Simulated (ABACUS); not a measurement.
**Electronic-structure run of V (part 1 of 2)**

System: V (Im-3m, 1 atom in the cell).
Method: Kohn-Sham DFT of a periodic cell, revTPSS, SG15 ONCV 1.2 PBE, spin-polarised (ABACUS 3.10.1).

The structure derives from an entry of the Crystallography Open Database.

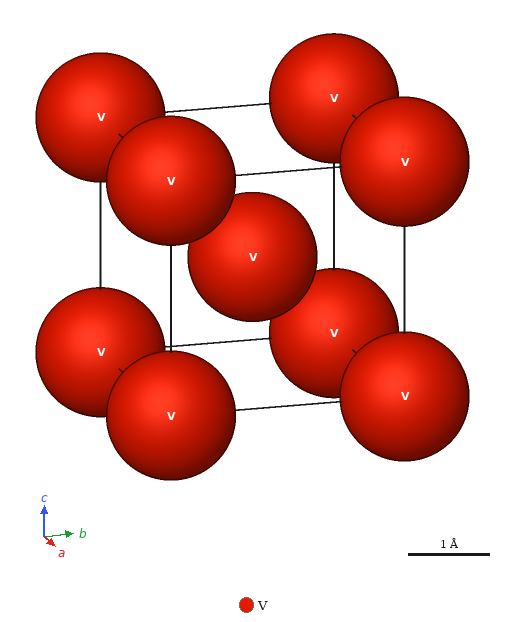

Figure 1. The structure (spheres-only view of the cell 2 times as large as that of the calculation, set on its symmetry axes, seen slightly off an axis).

**The input**
```
INPUT_PARAMETERS
suffix              V
calculation         scf
basis_type          pw
pseudo_dir          ./
symmetry            1
dft_functional      MGGA_X_REVTPSS+MGGA_C_REVTPSS
ecutwfc             97
pseudo_rcut         10
nspin               2
nbands              18
ks_solver           dav
smearing_method     fd
smearing_sigma      0.00367493
scf_thr             1e-08
scf_nmax            100
mixing_type         broyden
mixing_beta         0.4
cal_force           1
cal_stress          1
mixing_tau          1
out_chg             1
kpar                4
```

**File STRU**
```
ATOMIC_SPECIES
V 50.9415 V_ONCV_PBE-1.2.upf

LATTICE_CONSTANT
1.8897261246

LATTICE_VECTORS
-1.5143500000 1.5143500000 1.5143500000
1.5143500000 -1.5143500000 1.5143500000
1.5143500000 1.5143500000 -1.5143500000

ATOMIC_POSITIONS
Direct

V
0.0
1
0.0000000000 0.0000000000 0.0000000000 1 1 1 mag 2
```

**File KPT**
```
K_POINTS
0
Gamma
8 8 8 0 0 0
```

Run on 4 threads of Intel Xeon @ 2.90GHz (Ice Lake), 16 GiB of memory available, shared host.

Launched with:
```bash
OMP_NUM_THREADS=1 mpirun -np 4 abacus > log
```

**The program's output**
```
ABACUS v3.10.1

               Atomic-orbital Based Ab-initio Computation at UStc

 ------------------------------------------------------------------------------------

 READING GENERAL INFORMATION
                           global_out_dir = OUT.V/
                           global_in_card = INPUT
                               pseudo_dir = ./
                              orbital_dir =
                                    DSIZE = 4
                                    GSIZE = 1

 READING UNITCELL INFORMATION
                                    ntype = 1
                  lattice constant (Bohr) = 1.88973
              lattice constant (Angstrom) = 1

 READING ATOM TYPE 1
                               atom label = V
                      L=0, number of zeta = 1
                      L=1, number of zeta = 1
                      L=2, number of zeta = 1
             number of atom for this type = 1
               magnetization of element 1 = 2

                        TOTAL ATOM NUMBER = 1
DIRECT COORDINATES
    atom                   x                   y                   z     mag                  vx                  vy                  vz
taud_V1            0.0000000000        0.0000000000        0.0000000000  2.0000        0.0000000000        0.0000000000        0.0000000000

                          Volume (Bohr^3) = 93.7423
                             Volume (A^3) = 13.8912

 Lattice vectors: (Cartesian coordinate: in unit of a_0)
             -1.51435            +1.51435            +1.51435
             +1.51435            -1.51435            +1.51435
             +1.51435            +1.51435            -1.51435
 Reciprocal vectors: (Cartesian coordinate: in unit of 2 pi/a_0)
                   +0           +0.330175           +0.330175
            +0.330175                  +0           +0.330175
            +0.330175           +0.330175                  +0
 The esolver type has been set to : ksdft_pw

                PAO radial cut off (Bohr) = 10

 Read in pseudopotential file is V_ONCV_PBE-1.2.upf
                     pseudopotential type = NC
          exchange-correlation functional = PBE
                 nonlocal core correction = 0
                        valence electrons = 13
                                     lmax = 2
                           number of zeta = 0
                     number of projectors = 6
                           L of projector = 0
                           L of projector = 0
                           L of projector = 1
                           L of projector = 1
                           L of projector = 2
                           L of projector = 2
 XC functional updated to : MGGA_X_REVTPSS+MGGA_C_REVTPSS
          exchange-correlation functional = MGGA_X_REVTPSS+MGGA_C_REVTPSS
     initial pseudo atomic orbital number = 0
 The readin total magnetization is 2

 SETUP THE ELECTRONS NUMBER
             electron number of element V = 13
       total electron number of element V = 13
            AUTOSET number of electrons:  = 13
                           occupied bands = 7
                                   NBANDS = 18
                                   NLOCAL = 9

%%%%%%%%%%%%%%%%%%%%%%%%%%%%%%%%%%%%%%%%%%%%%%%%%%%%%%%%%%%%%%%%%%%%%%%%%%%%%%%%%%%%%%%%%%%%%%%%%%%%%%%%%%
 Warning: the number of valence electrons in pseudopotential > 5 for V: [Ar] 3d3 4s2
 Pseudopotentials with additional electrons can yield (more) accurate outcomes, but may be less efficient.
 If you're confident that your chosen pseudopotential is appropriate, you can safely ignore this warning.
%%%%%%%%%%%%%%%%%%%%%%%%%%%%%%%%%%%%%%%%%%%%%%%%%%%%%%%%%%%%%%%%%%%%%%%%%%%%%%%%%%%%%%%%%%%%%%%%%%%%%%%%%%

 SETUP THE PLANE WAVE BASIS
 energy cutoff for charge/potential (unit:Ry) = 388
            fft grid for charge/potential = [ 32, 32, 32 ]
                        fft grid division = [ 1, 1, 1 ]
        big fft grid for charge/potential = [ 32, 32, 32 ]
                                     nbxx = 32768
                                     nrxx = 32768

 SETUP PLANE WAVES FOR CHARGE/POTENTIAL
                    number of plane waves = 12017
                         number of sticks = 709

 PARALLEL PW FOR CHARGE/POTENTIAL
     PROC   COLUMNS(POT)             PW
        1            709          12017
 --------------- sum -------------------
        1            709          12017
                            number of |g| = 149
                                  max |g| = 34.8849
                                  min |g| = 0

----------- Double Check Mixing Parameters Begin ------------
mixing_type: broyden
mixing_beta: 0.4
mixing_gg0: 1
mixing_gg0_min: 0.1
mixing_beta_mag: 1.6
mixing_gg0_mag: 0
mixing_ndim: 8
----------- Double Check Mixing Parameters End ------------

 LATTICE VECTORS: (CARTESIAN COORDINATE: IN UNIT OF A0)
             -1.51435            +1.51435            +1.51435
             +1.51435            -1.51435            +1.51435
             +1.51435            +1.51435            -1.51435
                       right hand lattice = 1
                                   NORM_A = 2.62293
                                   NORM_B = 2.62293
                                   NORM_C = 2.62293
                           ALPHA (DEGREE) = 109.471
                           BETA  (DEGREE) = 109.471
                           GAMMA (DEGREE) = 109.471

 The lattice vectors have been changed (STRU_SIMPLE.cif)

(for optimal symmetric configuration:)
                             BRAVAIS TYPE = 2
                     BRAVAIS LATTICE NAME = 02. Cubic I (body-centered)
                                    ibrav = 2
                                    IBRAV = 2
                                  BRAVAIS = BODY CENTERED CUBIC
                       LATTICE CONSTANT A = 3.0287
Original cell was already a primitive cell.
                        ROTATION MATRICES = 48
              PURE POINT GROUP OPERATIONS = 48
                   SPACE GROUP OPERATIONS = 48
                              POINT GROUP = O_h
               POINT GROUP IN SPACE GROUP = O_h

 SETUP K-POINTS
                                    nspin = 2
                   Input type of k points = Monkhorst-Pack(Gamma)
                                   nkstot = 512
                       right hand lattice = 1
(for reciprocal lattice: )
                             BRAVAIS TYPE = 3
                     BRAVAIS LATTICE NAME = 03. Cubic F (face-centered)
                                    ibrav = 3
                       right hand lattice = 1
(for k-lattice: )
                             BRAVAIS TYPE = 3
                     BRAVAIS LATTICE NAME = 03. Cubic F (face-centered)
                                    ibrav = 3
                       right hand lattice = 1
                        ROTATION MATRICES = 48
                               nkstot_ibz = 29
K-POINTS REDUCTION ACCORDING TO SYMMETRY
     IBZ    DIRECT_X    DIRECT_Y    DIRECT_Z  WEIGHT  ibz2bz
       1  0.00000000  0.00000000  0.00000000  0.0020       0
       2 -0.12500000  0.12500000  0.00000000  0.0234       1
       3 -0.25000000  0.25000000  0.00000000  0.0234       2
       4 -0.37500000  0.37500000  0.00000000  0.0234       3
       5  0.50000000  0.50000000  0.00000000  0.0117       4
       6 -0.25000000  0.12500000  0.12500000  0.0469       9
       7 -0.12500000  0.37500000 -0.25000000  0.0938      10
       8  0.50000000  0.37500000  0.12500000  0.0938      11
       9  0.50000000  0.25000000  0.25000000  0.0469      18
      10  0.37500000  0.37500000  0.25000000  0.0469      19
      11 -0.12500000  0.37500000 -0.12500000  0.0156      73
      12  0.50000000  0.25000000  0.12500000  0.0469      74
      13  0.37500000  0.37500000  0.12500000  0.0234      75
      14 -0.12500000  0.12500000  0.12500000  0.0117      79
      15  0.37500000  0.25000000  0.25000000  0.0469      82
      16 -0.25000000  0.12500000  0.25000000  0.0469      86
      17 -0.37500000  0.37500000  0.12500000  0.0469      93
      18 -0.37500000  0.25000000  0.25000000  0.0469      94
      19  0.50000000  0.50000000  0.12500000  0.0234     100
      20  0.50000000  0.37500000  0.25000000  0.0938     101
      21  0.37500000  0.37500000  0.37500000  0.0156     109
      22  0.25000000  0.25000000  0.25000000  0.0039     146
      23  0.25000000  0.25000000 -0.25000000  0.0117     150
      24 -0.37500000  0.37500000  0.25000000  0.0469     157
      25  0.50000000  0.50000000  0.25000000  0.0234     164
      26  0.50000000  0.37500000  0.37500000  0.0469     165
      27 -0.37500000  0.37500000  0.37500000  0.0117     221
      28  0.50000000  0.50000000  0.37500000  0.0234     228
      29  0.50000000  0.50000000  0.50000000  0.0020     292

                               nkstot now = 29
[... K-POINTS DIRECT COORDINATES: 29 rows ...]

           k-point number in this process = 8
       minimum distributed K point number = 7
[... stars of the k points ...]
                             nks(nspin=2) = 16
                          nkstot(nspin=2) = 58

[... K-POINTS CARTESIAN COORDINATES: 16 rows ...]

[... K-POINTS DIRECT COORDINATES: 16 rows ...]

 SETUP PLANE WAVES FOR WAVE FUNCTIONS
     energy cutoff for wavefunc (unit:Ry) = 97
              fft grid for wave functions = [ 32, 32, 32 ]
                    number of plane waves = 2171
                         number of sticks = 229

 PARALLEL PW FOR WAVE FUNCTIONS
     PROC   COLUMNS(POT)             PW
        1            229           2171
 --------------- sum -------------------
        1            229           2171

 SETUP NONLOCAL PSEUDOPOTENTIALS IN PLANE WAVE BASIS
 V non-local projectors:
 projector 1 L=0
 projector 2 L=0
 projector 3 L=1
 projector 4 L=1
 projector 5 L=2
 projector 6 L=2
      TOTAL NUMBER OF NONLOCAL PROJECTORS = 18

 Init Non-Local PseudoPotential table :
 Init Non-Local-Pseudopotential done.

                                     npwx = 1520

 -------------------------------------------
 SELF-CONSISTENT
 -------------------------------------------
                                 init_chg = atomic

 PW ALGORITHM --------------- ION=   1  ELEC=   1--------------------------------
          total magnetism (Bohr mag/cell) = 0.960277
       absolute magnetism (Bohr mag/cell) = 0.960277
                        nelec for spin up = 6.98014
                      nelec for spin down = 6.01986

 Density error is 0.165038261
                          Error Threshold = 0.01
----------------------------------------------------------
     Energy           Rydberg                 eV
----------------------------------------------------------
 E_KohnSham     -141.9362106233      -1931.1412170055
 E_Harris       -144.5898747116      -1967.2461691833
 E_Fermi        1.3008750544         17.6993131262
----------------------------------------------------------

 PW ALGORITHM --------------- ION=   1  ELEC=   2--------------------------------
          total magnetism (Bohr mag/cell) = 0.427234938943
       absolute magnetism (Bohr mag/cell) = 0.442084280728
                        nelec for spin up = 6.71361746947
                      nelec for spin down = 6.28638253053

 Density error is 0.00825114898263
                          Error Threshold = 0.00126952508462
----------------------------------------------------------
     Energy           Rydberg                 eV
----------------------------------------------------------
 E_KohnSham     -142.0493631574      -1932.6807362116
 E_Harris       -142.3867697601      -1937.2713885521
 E_Fermi        1.2122102919         16.4929671445
----------------------------------------------------------

 PW ALGORITHM --------------- ION=   1  ELEC=   3--------------------------------
          total magnetism (Bohr mag/cell) = 0.398012493166
       absolute magnetism (Bohr mag/cell) = 0.398014501187
                        nelec for spin up = 6.69900624658
                      nelec for spin down = 6.30099375342

 Density error is 0.00154477582188
                          Error Threshold = 6.34703767895e-05
----------------------------------------------------------
     Energy           Rydberg                 eV
----------------------------------------------------------
 E_KohnSham     -142.0685590477      -1932.9419096980
 E_Harris       -141.9499987586      -1931.3288142104
 E_Fermi        1.1959436874         16.2716486363
----------------------------------------------------------

 PW ALGORITHM --------------- ION=   1  ELEC=   4--------------------------------
          total magnetism (Bohr mag/cell) = 0.35138720425
       absolute magnetism (Bohr mag/cell) = 0.351394156629
                        nelec for spin up = 6.67569360212
                      nelec for spin down = 6.32430639788

 Density error is 0.000494859219003
                          Error Threshold = 1.18828909375e-05
----------------------------------------------------------
     Energy           Rydberg                 eV
----------------------------------------------------------
 E_KohnSham     -142.0807646216      -1933.1079750502
 E_Harris       -142.0392857365      -1932.5436258662
 E_Fermi        1.1942662238         16.2488255720
----------------------------------------------------------

 PW ALGORITHM --------------- ION=   1  ELEC=   5--------------------------------
          total magnetism (Bohr mag/cell) = 0.266442916164
       absolute magnetism (Bohr mag/cell) = 0.266442916164
                        nelec for spin up = 6.63322145808
                      nelec for spin down = 6.36677854192

 Density error is 0.0001173992675
                          Error Threshold = 3.80660937694e-06
----------------------------------------------------------
     Energy           Rydberg                 eV
----------------------------------------------------------
 E_KohnSham     -142.0810925161      -1933.1124362845
 E_Harris       -142.1376831965      -1933.8823919915
 E_Fermi        1.1915986837         16.2125318279
```
